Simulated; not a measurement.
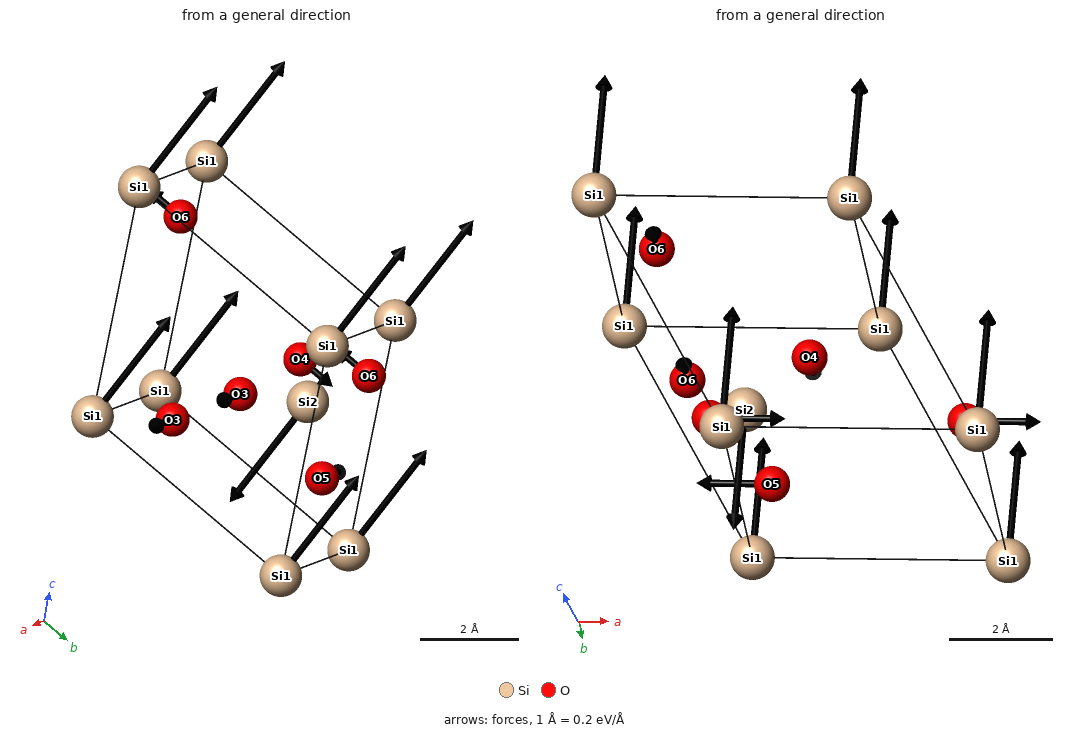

Spheres-only representation of a periodic structure, projected from two general directions. The cell (the run's own, in a reduced setting) is outlined; an atom on or near a face, edge or corner is repeated at each equivalent position. The arrows are the computed forces on the atoms.

System: SiO$_{2}$. The numbers come from DFT PBE, scalar-relativistic, plane waves, PAW, using plane-wave cutoff 420 eV, k-points about 0.29 Å⁻¹ apart, Gaussian smearing of 0.05 eV, no spin polarisation.

Is the structure at a minimum of the energy?

Answer. No. The atoms still feel forces of up to about 0.46 eV/Å, far above a usual threshold of 0.01 to 0.03 eV/Å.

Where does the largest force act?

Answer. Si1 and Si2, about 0.46 eV/Å.

State the average force for each kind of atom.

Answer. Mean magnitudes: about Si 0.46 eV/Å, O 0.17 eV/Å.

The cell started as a structure as deposited in the Crystallography Open Database. The cell was then strained or its atoms displaced on purpose. It went into a calculation with the program.

The PBE single point behind this (6 atoms in its input) took 7.1 s (wall time) on one thread of Arm Neoverse V2, with a peak memory of 0.34 GiB. Command: `dft run input.yaml --threads 1 --pin off --max-ram 2560MiB --backend cpu --events-out ev --progress --plain --runs-dir out`. The host was shared, and the program was a development build.
